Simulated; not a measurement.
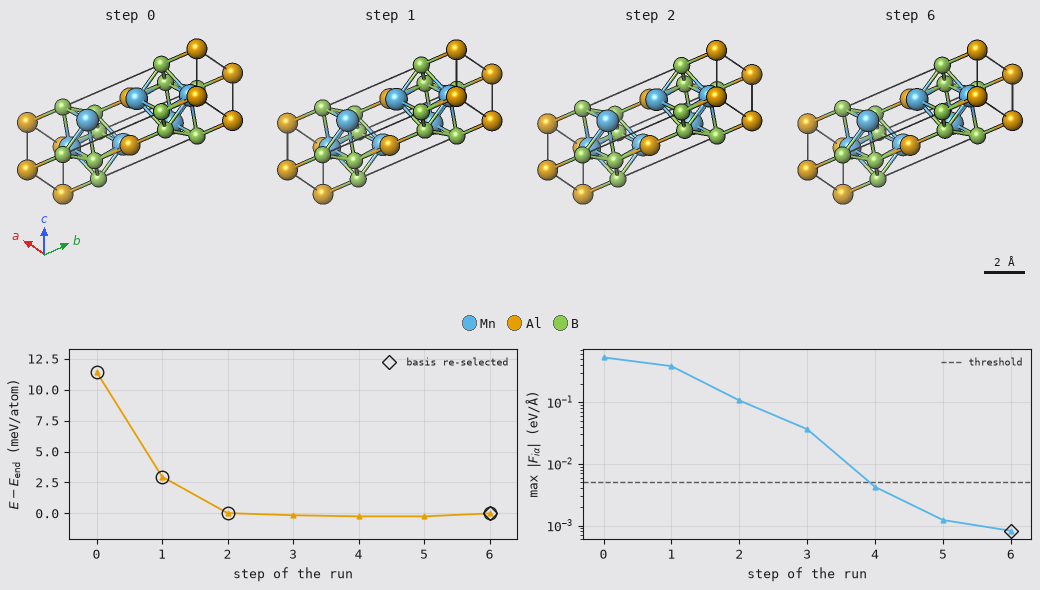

Frames of a relaxation of a crystal of Mn2AlB2 (set up in Cmmm), marked on the history of the run. Style: ball-and-stick. Shown: the conventional cell (2 times the calculation's cell), from a free direction. Lengths and directions refer to the drawn axes.

The calculation used DFT PBE, scalar-relativistic, plane waves, PAW. Set-up: plane-wave cutoff 420 eV; k-point mesh 12 × 12 × 12; occupations gaussian; smearing width 0.1 eV; collinear spin; cell and atoms relaxed; force threshold 0.005 eV/Å; at most 80 steps.

Describe the path.

Over 5 accepted moves (6 points after the start) the energy falls by 11.4 meV per atom. Largest force component: 0.53 eV/Å at the start, 0.00082 eV/Å at the end. The pressure goes from −6.48 to −0.03 GPa. The SCF was repeated once at an unchanged geometry on a basis and grid sized afresh for the cell, which shifted the energy by 0.2 meV per atom at most. The largest moves relative to the cell, 0.033 Å, are those of B atoms. By element the largest moves are B 0.033 Å, Mn 0.004 Å. Al stays in place. The drawn cell changes as follows: a 2.920 → 2.892 Å (−1.0 %), b 11.080 → 11.078 Å (0.0 %), c 2.890 → 2.830 Å (−2.1 %); the volume changes by −3.0 %. Near-neighbour distances that change, for instance: B–Mn 2.173 → 2.132 Å, Al–B 2.316 → 2.282 Å, B–B 1.720 → 1.744 Å, Al–Mn 2.608 → 2.586 Å. Among the angles between lasting bonds that change: B–Mn–B 83.5° → 81.4°. The space group stays Cmmm (No. 65). Cost: 6.7 min on 1 thread of Arm Neoverse V1 (shared host), peak memory 0.81 GiB. From step 0 to 1: volume −1.9 %, energy −8.5 meV per atom. From step 1 to 2: B atoms move most (0.02 Å), volume −1.6 %, energy −2.9 meV per atom. From step 2 to 6: volume +0.4 %, energy 0.0 meV per atom.
